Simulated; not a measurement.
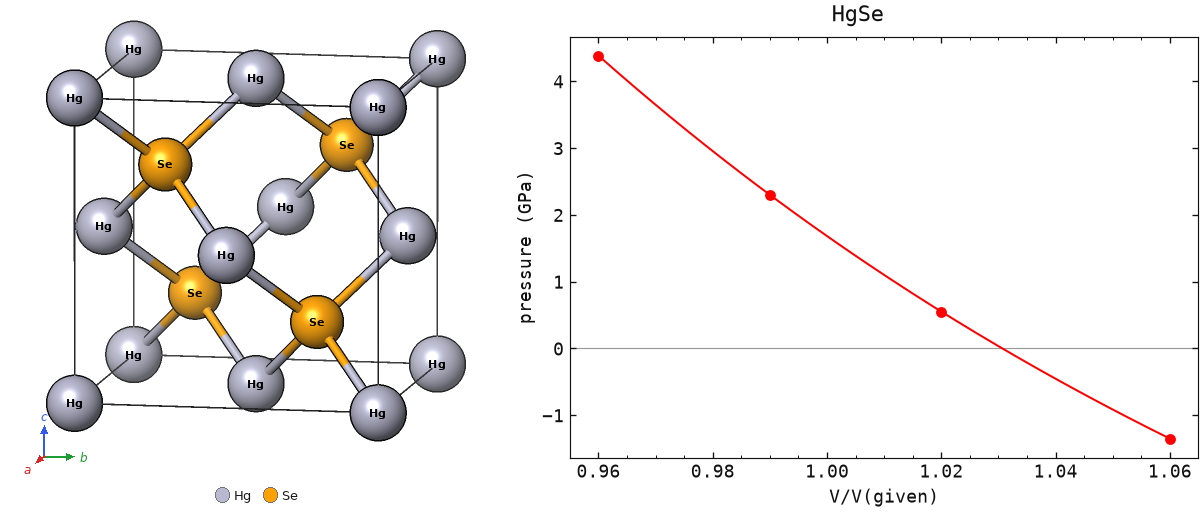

Method: periodic Kohn-Sham DFT of a crystal at fixed atoms, scaled to the stated factor times the given cell; pressure positive in compression. Level: PBEsol, no spin-orbit coupling.

- method: all-electron PAW
- relativity: scalar
- k mesh: 9×9×9
- occupations: Fermi–Dirac
- smearing width: 0.02 eV
- nucleus: Gaussian

Cell as given: a = 4.294 Å, b = 4.294 Å, c = 4.294 Å, α = 60.00°, β = 60.00°, γ = 60.00°; 2 atoms.

Figure. Pressure against V/V(given) for HgSe, space group F-43m (No. 216). The conventional cell is drawn beside the plot.

V(given) is 27.98 Å³/atom.

The pressure falls from 4.384 GPa at V/V(given) 0.96 to −1.350 GPa at 1.06, and changes sign near 1.03.

Keep in mind: no spin-orbit coupling on heavy atoms.

Timing: 4 timed runs behind this (inputs of 2 atoms) took 5 to 5.7 s of wall time each, on one thread of Intel Xeon 6975P-C (Granite Rapids). The hosts were shared, so the times are rough. The program was a development build.
